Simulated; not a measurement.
# Single-point calculation of C10N (part 2 of 3)

C10N (slab, 11 atoms in the cell); DFT PBE, scalar-relativistic, plane waves, PAW, PAW set soft_1, spin-polarised; cutoff 420 eV, 7×3×1 k-mesh, Gaussian smearing of 0.1 eV, collinear spins. The structure derives from a Materials Project entry.

Geometry of the input (Å; fractional positions):
```
4.2718  0.0000  0.0000
-2.1359  8.6111  0.0000
0.0000  0.0000  21.7788
C  0.1564  0.9795  0.1837
C  0.8231  0.9795  0.1837
C  0.6462  0.9590  0.2397
C  0.3128  0.9590  0.2397
C  0.1338  0.9384  0.2957
C  0.8046  0.9384  0.2957
C  0.6222  0.9177  0.3519
C  0.2954  0.9177  0.3519
C  0.0947  0.8988  0.4031
C  0.8041  0.8988  0.4031
N  0.3447  1.1488  0.4339
```

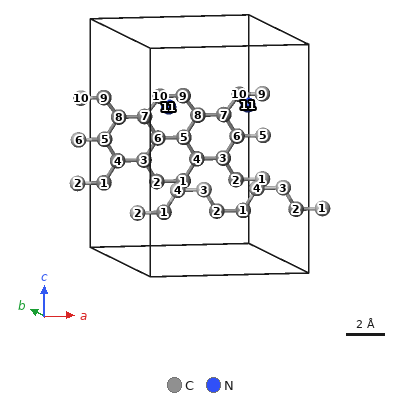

Figure 1. The structure (ball-and-stick view of the 2 × 1 repeat of the cell, with the vacuum cut short, seen slightly off an axis; neighbours outside the cell are drawn fainter; atoms are numbered from 1 in the order of the input). An atom can appear more than once, as a periodic image.

The program's output, continued
```
SCF iter   1: F=—  HF=-2884.687947 eV  |F-HF|=—  |Δ(HF+E_count)|=         —  Δρ=2.23e-2 (↑2.23e-2 ↓2.19e-2)  dr2=1.60e1  dr2_m=4.57e-2  M=2.791 μB ∫|m|=3.001 μB  β_m=0.30  ethr=3.10e-3  p=-0.000 e·Å  D=-1.28e-7 V/Å  ΔV_dip=0.00 eV  dr2_dipole=2.71e-3  V_vac-E_F(+/−)=8.26/8.26 eV  ⟨swp⟩=8.4  Hψ=4311  notcnv=0  defer=18
efield: sawtooth ramp at fractional position 0.7888 (placed from the atoms, in the widest stretch of the axis that holds none; the zero of the levels goes with the place), width 0.0400; the density the first Hamiltonian is built on has a dipole p = -0.000 e·Å; the dipole correction subtracts the counter field D = -1.28e-7 V/Å, which shifts the + side's vacuum level by +0.00 eV against the − side's; the planar-averaged density in the ramp window peaks in size at 5.9e-7 e/Å³
preconditioner: auto → LDOS  [metal: Δε(μ)=0.081 eV  Ē_g=12.661 eV  σ=0.100 eV  W_gap=0.40  n_scr=62 (ndim 8)  ℏωp=8.4 eV  f_vac=0.764  D(μ)=2.98/eV (n_scr^D=10)]
spin=Collinear: LDOS preconditioning applied to the charge; magnetization (m = ρ↑ − ρ↓) channel mixes plain (no charge-response kernel on spin).
SCF iter   2: F=—  HF=-2880.710101 eV  |F-HF|=—  |Δ(HF+E_count)|=    3.98e0  Δρ=1.39e-2 (↑1.39e-2 ↓1.37e-2)  dr2=6.09e0  dr2_m=1.74e-2  M=2.845 μB ∫|m|=3.085 μB  β_m=0.30  ethr=3.10e-3  p=0.112 e·Å  D=2.53e-2 V/Å  ΔV_dip=-0.55 eV  dr2_dipole=1.23e-4  V_vac-E_F(+/−)=7.09/7.64 eV  ⟨swp⟩=2.1  Hψ=1586  notcnv=0  defer=133  κ⁻¹=1.0e0(r=1)
SCF iter   3: F=—  HF=-2878.532112 eV  |F-HF|=—  |Δ(HF+E_count)|=    2.18e0  Δρ=4.10e-3 (↑4.10e-3 ↓4.10e-3)  dr2=5.31e-1  dr2_m=1.67e-2  M=2.800 μB ∫|m|=3.120 μB  β_m=0.30  ethr=3.10e-3  p=0.231 e·Å  D=5.21e-2 V/Å  ΔV_dip=-1.13 eV  dr2_dipole=1.80e-2  V_vac-E_F(+/−)=5.59/6.72 eV  ⟨swp⟩=2.9  Hψ=1543  notcnv=0  defer=138  κ⁻¹=1.4e-2(r=2)
SCF iter   4: F=—  HF=-2878.487143 eV  |F-HF|=—  |Δ(HF+E_count)|=   4.50e-2  Δρ=2.43e-3 (↑2.43e-3 ↓2.34e-3)  dr2=1.56e-1  dr2_m=1.05e-2  M=2.775 μB ∫|m|=3.153 μB  β_m=0.30  ethr=1.18e-3  p=0.187 e·Å  D=4.22e-2 V/Å  ΔV_dip=-0.92 eV  dr2_dipole=1.50e-2  V_vac-E_F(+/−)=5.58/6.50 eV  ⟨swp⟩=2.2  Hψ=1073  notcnv=0  defer=144  κ⁻¹=4.7e-3(r=3)
SCF iter   5: F=—  HF=-2878.488793 eV  |F-HF|=—  |Δ(HF+E_count)|=   1.65e-3  Δρ=1.48e-3 (↑1.48e-3 ↓1.28e-3)  dr2=3.95e-2  dr2_m=6.99e-3  M=2.760 μB ∫|m|=3.190 μB  β_m=0.30  ethr=3.46e-4  p=0.135 e·Å  D=3.05e-2 V/Å  ΔV_dip=-0.66 eV  dr2_dipole=7.19e-3  V_vac-E_F(+/−)=5.65/6.31 eV  ⟨swp⟩=2.5  Hψ=996  notcnv=0  defer=144  κ⁻¹=1.0e-3(r=4)
SCF iter   6: F=—  HF=-2878.493148 eV  |F-HF|=—  |Δ(HF+E_count)|=   4.35e-3  Δρ=1.01e-3 (↑1.01e-3 ↓8.16e-4)  dr2=8.38e-3  dr2_m=5.18e-3  M=2.750 μB ∫|m|=3.229 μB  β_m=1.20  ethr=8.79e-5  p=0.098 e·Å  D=2.22e-2 V/Å  ΔV_dip=-0.48 eV  dr2_dipole=1.55e-3  V_vac-E_F(+/−)=5.72/6.20 eV  ⟨swp⟩=2.7  Hψ=1090  notcnv=0  defer=144
Mixer restart at iter 6: flushing history
spin-set hold released at iteration 6 (site moments contracting): the magnetisation degrees of freedom join the quasi-Newton model from the next iteration; the mixer history was flushed
SCF iter   7: F=—  HF=-2878.503845 eV  |F-HF|=—  |Δ(HF+E_count)|=   1.07e-2  Δρ=5.10e-4 (↑5.10e-4 ↓4.16e-4)  dr2=2.53e-3  dr2_m=1.14e-3  M=2.721 μB ∫|m|=3.327 μB  β_m=0.43  ethr=1.86e-5  p=0.095 e·Å  D=2.14e-2 V/Å  ΔV_dip=-0.47 eV  dr2_dipole=4.30e-4  V_vac-E_F(+/−)=5.73/6.19 eV  ⟨swp⟩=2.1  Hψ=1125  notcnv=0  defer=144
density mixer auto → msr1: a metal under ldos (density of states about μ 0.40 of a free-electron gas's, 62 screened modes)
SCF iter   8: F=—  HF=-2878.506294 eV  |F-HF|=—  |Δ(HF+E_count)|=   2.45e-3  Δρ=3.44e-4 (↑3.41e-4 ↓3.44e-4)  dr2=2.15e-4  dr2_m=7.96e-4  M=2.716 μB ∫|m|=3.407 μB  β_m=0.72  ethr=5.62e-6  p=0.089 e·Å  D=2.01e-2 V/Å  ΔV_dip=-0.44 eV  dr2_dipole=9.73e-6  V_vac-E_F(+/−)=5.74/6.18 eV  ⟨swp⟩=2.1  Hψ=1113  notcnv=0  defer=144
SCF iter   9: F=—  HF=-2878.508305 eV  |F-HF|=—  |Δ(HF+E_count)|=   2.01e-3  Δρ=2.22e-4 (↑2.22e-4 ↓1.16e-4)  dr2=2.78e-4  dr2_m=1.90e-4  M=2.717 μB ∫|m|=3.424 μB  β_m=0.74  ethr=4.79e-7  p=0.088 e·Å  D=1.98e-2 V/Å  ΔV_dip=-0.43 eV  dr2_dipole=4.01e-9  V_vac-E_F(+/−)=5.74/6.17 eV  ⟨swp⟩=3.1  Hψ=1282  notcnv=0  defer=145
SCF iter  10: F=—  HF=-2878.508636 eV  |F-HF|=—  |Δ(HF+E_count)|=   3.31e-4  Δρ=1.58e-4 (↑9.55e-5 ↓1.58e-4)  dr2=1.08e-4  dr2_m=1.10e-4  M=2.717 μB ∫|m|=3.440 μB  β_m=0.86  ethr=4.79e-7  p=0.088 e·Å  D=1.98e-2 V/Å  ΔV_dip=-0.43 eV  dr2_dipole=6.21e-8  V_vac-E_F(+/−)=5.74/6.17 eV  ⟨swp⟩=2.5  Hψ=1112  notcnv=0  defer=145
SCF iter  11: F=—  HF=-2878.508906 eV  |F-HF|=—  |Δ(HF+E_count)|=   2.69e-4  Δρ=1.41e-4 (↑1.41e-4 ↓6.99e-5)  dr2=1.24e-4  dr2_m=7.17e-5  M=2.717 μB ∫|m|=3.456 μB  β_m=0.93  ethr=2.41e-7  p=0.088 e·Å  D=1.98e-2 V/Å  ΔV_dip=-0.43 eV  dr2_dipole=4.02e-7  V_vac-E_F(+/−)=5.74/6.17 eV  ⟨swp⟩=2.5  Hψ=1113  notcnv=0  defer=145
SCF iter  12: F=—  HF=-2878.509207 eV  |F-HF|=—  |Δ(HF+E_count)|=   3.01e-4  Δρ=1.31e-4 (↑1.31e-4 ↓8.83e-5)  dr2=1.13e-4  dr2_m=7.53e-5  M=2.716 μB ∫|m|=3.480 μB  β_m=0.96  ethr=2.41e-7  p=0.089 e·Å  D=2.00e-2 V/Å  ΔV_dip=-0.44 eV  dr2_dipole=5.62e-7  V_vac-E_F(+/−)=5.73/6.17 eV  ⟨swp⟩=3.0  Hψ=1255  notcnv=0  defer=145
SCF iter  13: F=—  HF=-2878.509412 eV  |F-HF|=—  |Δ(HF+E_count)|=   2.05e-4  Δρ=1.20e-4 (↑1.20e-4 ↓1.08e-4)  dr2=2.33e-5  dr2_m=9.16e-5  M=2.716 μB ∫|m|=3.491 μB  β_m=0.98  ethr=2.41e-7  p=0.090 e·Å  D=2.02e-2 V/Å  ΔV_dip=-0.44 eV  dr2_dipole=7.06e-8  V_vac-E_F(+/−)=5.73/6.17 eV  ⟨swp⟩=2.0  Hψ=1115  notcnv=0  defer=145
SCF iter  14: F=—  HF=-2878.509467 eV  |F-HF|=—  |Δ(HF+E_count)|=   5.51e-5  Δρ=1.41e-4 (↑1.41e-4 ↓9.67e-5)  dr2=3.51e-5  dr2_m=1.02e-4  M=2.717 μB ∫|m|=3.488 μB  β_m=0.27  ethr=5.17e-8  p=0.089 e·Å  D=2.01e-2 V/Å  ΔV_dip=-0.44 eV  dr2_dipole=1.49e-8  V_vac-E_F(+/−)=5.73/6.16 eV  ⟨swp⟩=2.0  Hψ=1195  notcnv=0  defer=145
SCF iter  15: F=-2878.509922 eV  HF=-2878.509775 eV  |F-HF|=1.47e-4  |Δ(HF+E_count)|=   3.08e-4  Δρ=1.60e-4 (↑1.60e-4 ↓1.22e-4)  dr2=2.36e-5  dr2_m=1.45e-4  M=2.717 μB ∫|m|=3.496 μB  β_m=0.49  ethr=5.17e-8  p=0.089 e·Å  D=2.01e-2 V/Å  ΔV_dip=-0.44 eV  dr2_dipole=3.63e-8  V_vac-E_F(+/−)=5.72/6.16 eV  ⟨swp⟩=3.0  Hψ=1279  notcnv=0  defer=145
SCF iter  16: F=-2878.510884 eV  HF=-2878.510618 eV  |F-HF|=2.66e-4  |Δ(HF+E_count)|=   8.43e-4  Δρ=1.98e-4 (↑1.98e-4 ↓1.68e-4)  dr2=1.61e-5  dr2_m=2.45e-4  M=2.717 μB ∫|m|=3.506 μB  β_m=0.69  ethr=5.17e-8  p=0.089 e·Å  D=2.01e-2 V/Å  ΔV_dip=-0.44 eV  dr2_dipole=7.55e-8  V_vac-E_F(+/−)=5.72/6.16 eV  ⟨swp⟩=3.0  Hψ=1485  notcnv=0  defer=145
SCF iter  17: F=-2878.513494 eV  HF=-2878.512980 eV  |F-HF|=5.14e-4  |Δ(HF+E_count)|=   2.36e-3  Δρ=2.75e-4 (↑2.75e-4 ↓2.38e-4)  dr2=3.37e-5  dr2_m=4.78e-4  M=2.718 μB ∫|m|=3.553 μB  β_m=0.78  ethr=3.57e-8  p=0.088 e·Å  D=1.99e-2 V/Å  ΔV_dip=-0.43 eV  dr2_dipole=2.43e-6  V_vac-E_F(+/−)=5.70/6.14 eV  ⟨swp⟩=4.1  Hψ=1726  notcnv=0  defer=145
SCF iter  18: F=-2878.519729 eV  HF=-2878.519072 eV  |F-HF|=6.58e-4  |Δ(HF+E_count)|=   6.09e-3  Δρ=3.39e-4 (↑3.27e-4 ↓3.39e-4)  dr2=2.16e-4  dr2_m=7.88e-4  M=2.719 μB ∫|m|=3.722 μB  β_m=0.89  ethr=3.57e-8  p=0.085 e·Å  D=1.92e-2 V/Å  ΔV_dip=-0.42 eV  dr2_dipole=4.52e-5  V_vac-E_F(+/−)=5.66/6.08 eV  ⟨swp⟩=4.6  Hψ=2023  notcnv=0  defer=145
SCF iter  19: F=-2878.522475 eV  HF=-2878.522064 eV  |F-HF|=4.11e-4  |Δ(HF+E_count)|=   2.99e-3  Δρ=3.74e-4 (↑3.13e-4 ↓3.74e-4)  dr2=4.83e-4  dr2_m=8.11e-4  M=2.719 μB ∫|m|=3.777 μB  β_m=0.40  ethr=3.57e-8  p=0.082 e·Å  D=1.84e-2 V/Å  ΔV_dip=-0.40 eV  dr2_dipole=8.77e-5  V_vac-E_F(+/−)=5.65/6.05 eV  ⟨swp⟩=4.1  Hψ=1751  notcnv=0  defer=145
SCF iter  20: F=-2878.518110 eV  HF=-2878.517274 eV  |F-HF|=8.36e-4  |Δ(HF+E_count)|=   4.79e-3  Δρ=3.39e-4 (↑3.39e-4 ↓3.07e-4)  dr2=3.81e-5  dr2_m=7.57e-4  M=2.719 μB ∫|m|=3.654 μB  β_m=0.95  ethr=3.57e-8  p=0.083 e·Å  D=1.88e-2 V/Å  ΔV_dip=-0.41 eV  dr2_dipole=4.23e-7  V_vac-E_F(+/−)=5.69/6.09 eV  ⟨swp⟩=4.3  Hψ=1895  notcnv=0  defer=146  recentre
SCF iter  21: F=-2878.524633 eV  HF=-2878.529310 eV  |F-HF|=4.68e-3  |Δ(HF+E_count)|=   1.20e-2  Δρ=4.45e-4 (↑1.89e-4 ↓4.45e-4)  dr2=4.78e-3  dr2_m=5.29e-4  M=2.717 μB ∫|m|=3.982 μB  β_m=0.80  ethr=3.57e-8  p=0.077 e·Å  D=1.74e-2 V/Å  ΔV_dip=-0.38 eV  dr2_dipole=9.97e-4  V_vac-E_F(+/−)=5.58/5.96 eV  ⟨swp⟩=5.1  Hψ=2343  notcnv=0  defer=146
SCF iter  22: F=-2878.448501 eV  HF=-2878.535016 eV  |F-HF|=8.65e-2  |Δ(HF+E_count)|=   5.71e-3  Δρ=1.27e-3 (↑7.40e-4 ↓1.27e-3)  dr2=8.30e-2  dr2_m=2.39e-3  M=2.714 μB ∫|m|=4.303 μB  β_m=0.80  ethr=3.57e-8  p=0.067 e·Å  D=1.52e-2 V/Å  ΔV_dip=-0.33 eV  dr2_dipole=1.64e-2  V_vac-E_F(+/−)=5.49/5.82 eV  ⟨swp⟩=5.1  Hψ=2562  notcnv=0  defer=146  recentre
SCF iter  23: F=-2878.507625 eV  HF=-2878.533310 eV  |F-HF|=2.57e-2  |Δ(HF+E_count)|=   1.71e-3  Δρ=7.56e-4 (↑1.94e-4 ↓7.56e-4)  dr2=2.40e-2  dr2_m=8.87e-4  M=2.715 μB ∫|m|=4.106 μB  β_m=0.80  ethr=3.57e-8  p=0.077 e·Å  D=1.73e-2 V/Å  ΔV_dip=-0.38 eV  dr2_dipole=5.23e-3  V_vac-E_F(+/−)=5.54/5.92 eV  ⟨swp⟩=5.1  Hψ=2265  notcnv=0  defer=146  recentre
SCF iter  24: F=-2878.500938 eV  HF=-2878.534198 eV  |F-HF|=3.33e-2  |Δ(HF+E_count)|=   8.88e-4  Δρ=9.00e-4 (↑3.90e-4 ↓9.00e-4)  dr2=3.30e-2  dr2_m=1.08e-3  M=2.715 μB ∫|m|=4.174 μB  β_m=0.80  ethr=3.57e-8  p=0.070 e·Å  D=1.59e-2 V/Å  ΔV_dip=-0.35 eV  dr2_dipole=5.54e-3  V_vac-E_F(+/−)=5.54/5.88 eV  ⟨swp⟩=3.9  Hψ=1995  notcnv=0  defer=146  recentre
SCF iter  25: F=-2878.527809 eV  HF=-2878.529319 eV  |F-HF|=1.51e-3  |Δ(HF+E_count)|=   4.88e-3  Δρ=2.61e-4 (↑2.31e-4 ↓2.61e-4)  dr2=1.76e-3  dr2_m=3.38e-4  M=2.717 μB ∫|m|=4.004 μB  β_m=0.28  ethr=3.57e-8  p=0.070 e·Å  D=1.59e-2 V/Å  ΔV_dip=-0.35 eV  dr2_dipole=3.94e-4  V_vac-E_F(+/−)=5.60/5.94 eV  ⟨swp⟩=5.3  Hψ=2104  notcnv=0  defer=146
SCF iter  26: F=-2878.529860 eV  HF=-2878.529749 eV  |F-HF|=1.11e-4  |Δ(HF+E_count)|=   4.30e-4  Δρ=1.92e-4 (↑1.92e-4 ↓1.53e-4)  dr2=2.08e-4  dr2_m=1.94e-4  M=2.720 μB ∫|m|=4.047 μB  β_m=0.36  ethr=3.57e-8  p=0.058 e·Å  D=1.31e-2 V/Å  ΔV_dip=-0.29 eV  dr2_dipole=1.93e-5  V_vac-E_F(+/−)=5.62/5.90 eV  ⟨swp⟩=3.9  Hψ=1737  notcnv=0  defer=146
SCF iter  27: F=-2878.530717 eV  HF=-2878.530717 eV  |F-HF|=6.43e-9  |Δ(HF+E_count)|=   9.68e-4  Δρ=1.10e-4 (↑1.10e-4 ↓9.85e-5)  dr2=1.21e-4  dr2_m=6.52e-5  M=2.719 μB ∫|m|=4.107 μB  β_m=0.65  ethr=3.57e-8  p=0.052 e·Å  D=1.17e-2 V/Å  ΔV_dip=-0.25 eV  dr2_dipole=1.24e-5  V_vac-E_F(+/−)=5.61/5.86 eV  ⟨swp⟩=4.0  Hψ=1721  notcnv=0  defer=146
SCF iter  28: F=-2878.530952 eV  HF=-2878.531021 eV  |F-HF|=6.88e-5  |Δ(HF+E_count)|=   3.04e-4  Δρ=4.30e-5 (↑3.23e-5 ↓4.30e-5)  dr2=7.10e-5  dr2_m=6.38e-6  M=2.717 μB ∫|m|=4.154 μB  β_m=0.72  ethr=3.57e-8  p=0.048 e·Å  D=1.09e-2 V/Å  ΔV_dip=-0.24 eV  dr2_dipole=1.49e-5  V_vac-E_F(+/−)=5.60/5.83 eV  ⟨swp⟩=3.7  Hψ=1606  notcnv=0  defer=146
SCF iter  29: F=-2878.531011 eV  HF=-2878.531030 eV  |F-HF|=1.96e-5  |Δ(HF+E_count)|=   9.10e-6  Δρ=2.59e-5 (↑2.59e-5 ↓2.37e-5)  dr2=2.23e-5  dr2_m=2.86e-6  M=2.717 μB ∫|m|=4.145 μB  β_m=0.68  ethr=3.57e-8  p=0.048 e·Å  D=1.09e-2 V/Å  ΔV_dip=-0.24 eV  dr2_dipole=3.52e-6  V_vac-E_F(+/−)=5.60/5.84 eV  ⟨swp⟩=2.5  Hψ=1123  notcnv=0  defer=146
SCF iter  30: F=-2878.531033 eV  HF=-2878.531033 eV  |F-HF|=2.33e-7  |Δ(HF+E_count)|=   3.12e-6  Δρ=1.38e-5 (↑7.53e-6 ↓1.38e-5)  dr2=1.53e-6  dr2_m=6.72e-7  M=2.717 μB ∫|m|=4.143 μB  β_m=0.64  ethr=3.57e-8  p=0.048 e·Å  D=1.08e-2 V/Å  ΔV_dip=-0.24 eV  dr2_dipole=6.20e-8  V_vac-E_F(+/−)=5.60/5.84 eV  ⟨swp⟩=2.4  Hψ=1086  notcnv=0  defer=146
SCF iter  31: F=-2878.531035 eV  HF=-2878.531035 eV  |F-HF|=1.63e-7  |Δ(HF+E_count)|=   1.82e-6  Δρ=7.10e-6 (↑5.46e-6 ↓7.10e-6)  dr2=5.61e-7  dr2_m=2.40e-7  M=2.717 μB ∫|m|=4.143 μB  β_m=0.78  ethr=3.40e-9  p=0.048 e·Å  D=1.07e-2 V/Å  ΔV_dip=-0.23 eV  dr2_dipole=8.21e-8  V_vac-E_F(+/−)=5.60/5.83 eV  ⟨swp⟩=2.7  Hψ=1204  notcnv=0  defer=146
SCF iter  32: F=-2878.531036 eV  HF=-2878.531036 eV  |F-HF|=2.52e-7  |Δ(HF+E_count)|=   8.02e-7  Δρ=4.53e-6 (↑2.56e-6 ↓4.53e-6)  dr2=4.02e-7  dr2_m=6.32e-8  M=2.717 μB ∫|m|=4.144 μB  β_m=0.89  ethr=1.25e-9  p=0.047 e·Å  D=1.07e-2 V/Å  ΔV_dip=-0.23 eV  dr2_dipole=6.04e-8  V_vac-E_F(+/−)=5.60/5.83 eV  ⟨swp⟩=2.0  Hψ=1056  notcnv=0  defer=146
iter 33 met the thresholds in force, and the SCF goes on: an eigenvalue changes by 5.32 meV, over its tolerance of 0.50 meV (output.eigenvalues, Limitations)
SCF iter  33: F=-2878.531036 eV  HF=-2878.531036 eV  |F-HF|=2.46e-8  |Δ(HF+E_count)|=   1.10e-7  Δρ=8.09e-7 (↑5.67e-7 ↓8.09e-7)  dr2=1.29e-8  dr2_m=1.81e-9  M=2.717 μB ∫|m|=4.143 μB  β_m=0.84  ethr=2.22e-10  p=0.047 e·Å  D=1.07e-2 V/Å  ΔV_dip=-0.23 eV  dr2_dipole=4.06e-10  V_vac-E_F(+/−)=5.60/5.83 eV  ⟨swp⟩=21.4  Hψ=6578  notcnv=0
iter 34 met the thresholds in force, and the SCF goes on: an eigenvalue changes by 1.81 meV, over its tolerance of 0.50 meV (output.eigenvalues, Limitations)
SCF iter  34: F=-2878.531036 eV  HF=-2878.531036 eV  |F-HF|=3.81e-9  |Δ(HF+E_count)|=   2.71e-8  Δρ=4.77e-7 (↑4.77e-7 ↓3.77e-7)  dr2=4.63e-9  dr2_m=7.86e-10  M=2.717 μB ∫|m|=4.143 μB  β_m=1.00  ethr=2.86e-11  p=0.047 e·Å  D=1.07e-2 V/Å  ΔV_dip=-0.23 eV  dr2_dipole=1.69e-10  V_vac-E_F(+/−)=5.60/5.83 eV  ⟨swp⟩=5.7  Hψ=3011  notcnv=0
Mixer restart at iter 34: flushing history
SCF iter  35: F=-2878.531036 eV  HF=-2878.531036 eV  |F-HF|=9.51e-8  |Δ(HF+E_count)|=   1.99e-8  Δρ=1.14e-6 (↑6.87e-7 ↓1.14e-6)  dr2=8.78e-8  dr2_m=7.46e-10  M=2.717 μB ∫|m|=4.143 μB  ethr=1.03e-11  p=0.047 e·Å  D=1.07e-2 V/Å  ΔV_dip=-0.23 eV  dr2_dipole=1.48e-8  V_vac-E_F(+/−)=5.60/5.83 eV  ⟨swp⟩=5.0  Hψ=3029  notcnv=0
SCF 1 converged in 35 iterations: F = -2878.531036 eV  dr2 = 8.78e-8
  greatest PAW one-centre occupation: 0.866 electrons in one spin orbital (limit 2), on the N atom at site 10 (counted from 0), in its partial waves of l = 0
```

Cost: the PBE single point behind this (11 atoms in its input) took 3.2 min (wall time) on one thread of Arm Neoverse V2, with a peak memory of 1 GiB. Launch command: `dft run input.yaml --threads 1 --pin off --max-ram 3072MiB --backend cpu --events-out ev --progress --plain --runs-dir out`. The host was shared, so the time is rough. The program was a development build.
